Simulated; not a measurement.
A structure file:

```cif
data_structure
_symmetry_space_group_name_H-M 'P 63/m m c'
_symmetry_Int_Tables_number 194
_cell_length_a 3.2515
_cell_length_b 3.2515
_cell_length_c 5.2789
_cell_angle_alpha 90.000
_cell_angle_beta 90.000
_cell_angle_gamma 120.000
_cell_volume 48.33
loop_
_atom_site_label
_atom_site_type_symbol
_atom_site_symmetry_multiplicity
_atom_site_Wyckoff_symbol
_atom_site_fract_x
_atom_site_fract_y
_atom_site_fract_z
_atom_site_occupancy
Mg1 Mg 2 c 0.33333 0.66667 0.25000 1
```

Question: What crystal do these data define?

Answer: The element is magnesium. It belongs to space group P6_3/mmc (No. 194) and has a primitive hexagonal lattice. In terms of structure types, this is hexagonal close-packed (Mg type). The cell holds two atoms. Mg is linked to twelve Mg in an anticuboctahedral arrangement at 3.24 to 3.25 Å. The bonds build a three-dimensional framework.

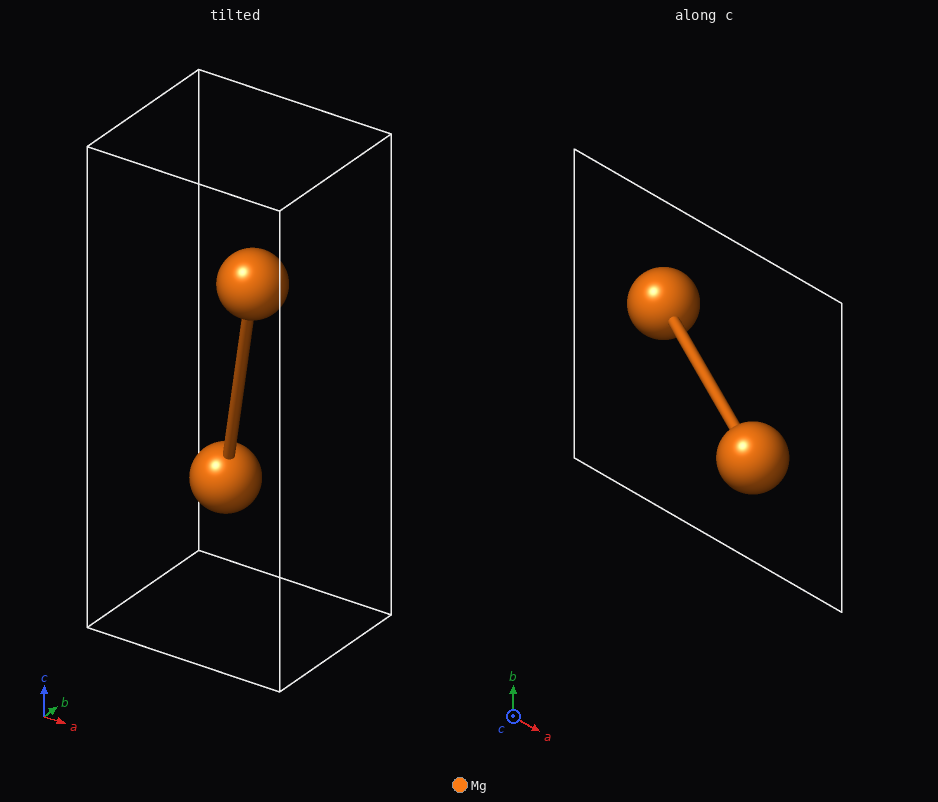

Figure: ball-and-stick view slightly off an axis and along the c axis. The wireframe shows the conventional unit cell. Colours: magnesium orange.

Starting structure: a structure as deposited in the Crystallography Open Database. The cell was then strained or its atoms displaced on purpose. It was the input of a calculation with the program.

The run behind this (2 atoms in its input) needed 1.1 s (wall time) on one thread of Intel Xeon 6975P-C (Granite Rapids), with a peak memory of 0.29 GiB. Command: `dft run input.yaml --threads 1 --pin off --max-ram 3072MiB --backend cpu --events-out ev --progress --plain --runs-dir out`. The host was shared, so the time is rough. The program was a development build.
